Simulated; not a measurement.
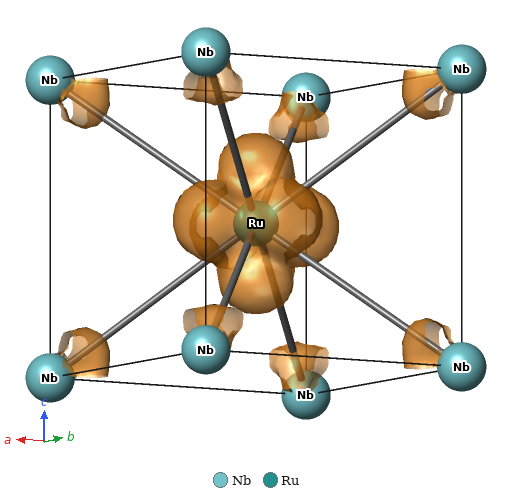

Figure 1: NbRu. Density of the Kohn–Sham states from −0.25 to +0.25 eV about the Fermi level (the states at the Fermi level), scaled to one electron a cell: orange surface at 0.08 1/Å³, in the conventional cell seen at an oblique angle.

Space group Pm-3m; the calculation finds a residual pressure of about −2 GPa at this fixed cell.

Computed with DFT PBE, scalar-relativistic, plane waves, PAW.

Core electrons are frozen (PAW), so the fields are smoothed inside the atomic spheres.

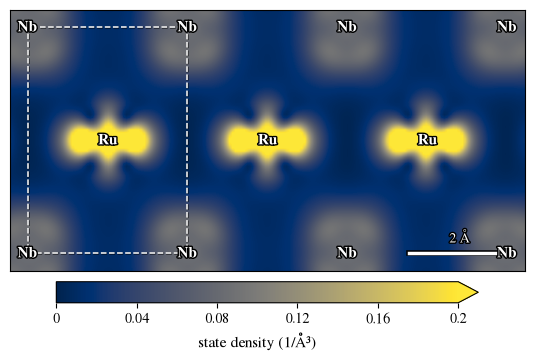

Second picture: a map on the (101) plane of the conventional cell.

Question: What is the character of these states?

Answer: Projected on a minimal set of atomic orbitals (Löwdin), they are Nb 4d (50 %) and Ru 4d (45 %).
In space (atomic cells sized by Bader volumes) the density divides as Ru about 60 % and Nb about 40 %.

Of two timed runs behind this (inputs of 2 atoms), the shorter took 4.2 s of wall time and the longer 22 s, on one thread of Arm Neoverse N1. The hosts were shared, so the times are rough. The program was a development build.
